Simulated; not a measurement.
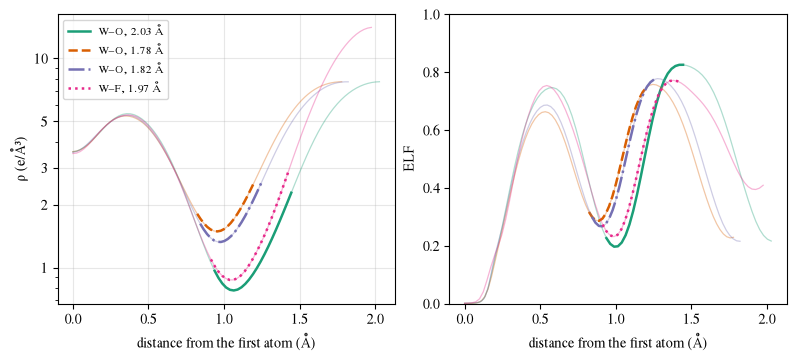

Figure. W$_{4}$O$_{12}$F (cell charge −1, with a compensating background) (cell with a defect). Valence electron density and ELF along straight lines between neighbouring atoms. Thin, pale parts lie inside the atomic spheres.

These are results of DFT PBE, scalar-relativistic, plane waves, PAW, not measurements.

The density is the valence pseudo-density of a PAW calculation; it isn't the true density close to the nuclei.

Input file:

```
crystal:
  lattice:
    - [-3.8261309343, 3.8261309343, 3.8261309343]
    - [3.8261309343, -3.8261309343, 3.8261309343]
    - [3.8261309343, 3.8261309343, -3.8261309343]
  atoms:
    - { symbol: W, position: [0.0, 0.5, 0.5] }
    - { symbol: W, position: [0.5, 0.0, 0.5] }
    - { symbol: W, position: [0.5, 0.5, 0.0] }
    - { symbol: W, position: [0.0, 0.0, 0.0] }
    - { symbol: O, position: [0.25, 0.75, 0.5] }
    - { symbol: O, position: [0.75, 0.25, 0.5] }
    - { symbol: O, position: [0.75, 0.75, 0.0] }
    - { symbol: O, position: [0.25, 0.25, 0.0] }
    - { symbol: O, position: [0.25, 0.5, 0.75] }
    - { symbol: O, position: [0.75, 0.0, 0.75] }
    - { symbol: O, position: [0.75, 0.5, 0.25] }
    - { symbol: O, position: [0.25, 0.0, 0.25] }
    - { symbol: O, position: [0.0, 0.75, 0.75] }
    - { symbol: O, position: [0.5, 0.25, 0.75] }
    - { symbol: O, position: [0.5, 0.75, 0.25] }
    - { symbol: O, position: [0.0, 0.25, 0.25] }
    - { symbol: F, position: [0.5106148534, 0.4776343419, 0.5093711672] }
total_charge: -1
basis:
  ecutwfc: 420
  xc_grid: 2
kpoints:
  mp_grid: { grid: [3, 3, 3], shift: [0.0, 0.0, 0.0] }
hamiltonian:
  xc: pbe
scf:
  occupations: { method: gaussian, width: 0.02 }
output:
  forces: true
  stress: false
  eigenvalues: true
  write_density: true
  write_potential: true
  elf: true
  volumetric_format: npy
relax:
  adjacent_minimum: "off"
  f_tol: 0.02
  max_steps: 60
```

Command:

```sh
dft run input.yaml --threads 4 --pin off --max-ram 10240MiB --backend cpu --events-out ev --progress --plain --runs-dir out
```

The fields are those of the run's last geometry, not of the input's.

Question: What can be read from the curves?

Answer: W–O (2.03 Å): ρ is about 0.8 e/Å³ halfway; the ELF peaks at about 0.85 in the valence shell of O, 0.6 Å from its nucleus, and drops to about 0.20 between the two atoms.
W–O (1.78 Å): ρ is about 1.6 e/Å³ halfway; the ELF peaks at about 0.75 in the valence shell of O, 0.5 Å from its nucleus, and drops to about 0.30 between the two atoms.
W–O (1.82 Å): ρ is about 1.4 e/Å³ halfway; the ELF peaks at about 0.80 in the valence shell of O, 0.5 Å from its nucleus, and drops to about 0.25 between the two atoms.
W–F (1.97 Å): ρ is about 0.91 e/Å³ halfway; the ELF peaks at about 0.75 in the valence shell of F, 0.6 Å from its nucleus, and drops to about 0.25 between the two atoms; no localised pair shows between them.

Time and hardware: the PBE relaxation behind this (17 atoms in its input) took 6.1 min of wall time on 4 threads of Intel Xeon at 2.5 GHz (Skylake/Cascade Lake), with a peak memory of 0.86 GiB. The host was shared with other jobs. The program was a development build.
